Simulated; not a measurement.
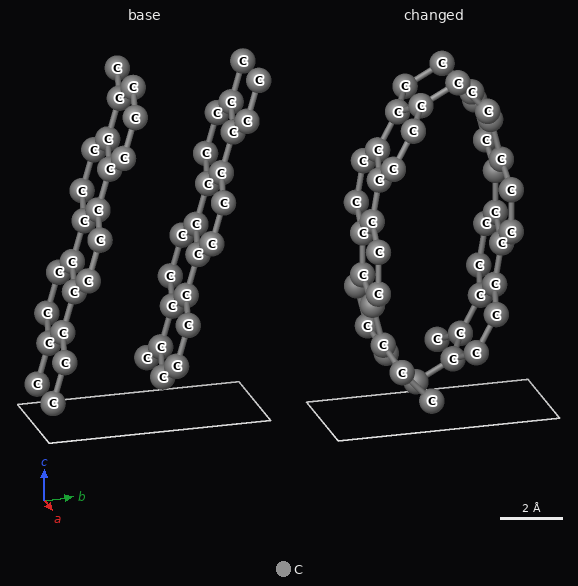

Left: a (0 2 1) slab of C as cut from the relaxed bulk. Right: the same structure after one change, at the same scale. A ball-and-stick model of the 2 × 1 repeat of the cell, outlined in the plane, without the vacuum, seen slightly off an axis.

Computed with DFT PBEsol, scalar-relativistic, plane waves, PAW. (plane-wave cutoff 420 eV; occupations gaussian; no spin polarisation) The k-mesh is chosen for each cell (14×14×14, 11×4×1). Smearing widths differ between the runs.

The atoms of the slab are relaxed at the bulk's in-plane cell.

### And its effect?

The surface energy (mean of the two faces) falls from 7.14 to 3.41 J/m². The top spacing, between the C and C planes, goes from 0.34 to 0.71 Å (+106.8 %), the bottom one (C to C) from 0.34 to 0.71 Å (+106.8 %). The cell doesn't change. The largest moves relative to the layer's centre, 2.94 Å, are those of C atoms. Near-neighbour distances before and after: C–C 4.142 → 1.427 Å, C–C 1.420 → 1.418 to 1.429 Å. New contacts form: C–C (4.14 → 1.43 Å).

Timing: 3 of the runs behind this (inputs of 2 to 22 atoms) needed 4.8 s to 14 min of wall time each, on 1 to 2 threads of Intel Xeon 6975P-C (Granite Rapids) or Intel Xeon Platinum 8488C (Sapphire Rapids). The hosts were shared, so the times are rough. The program was a development build.
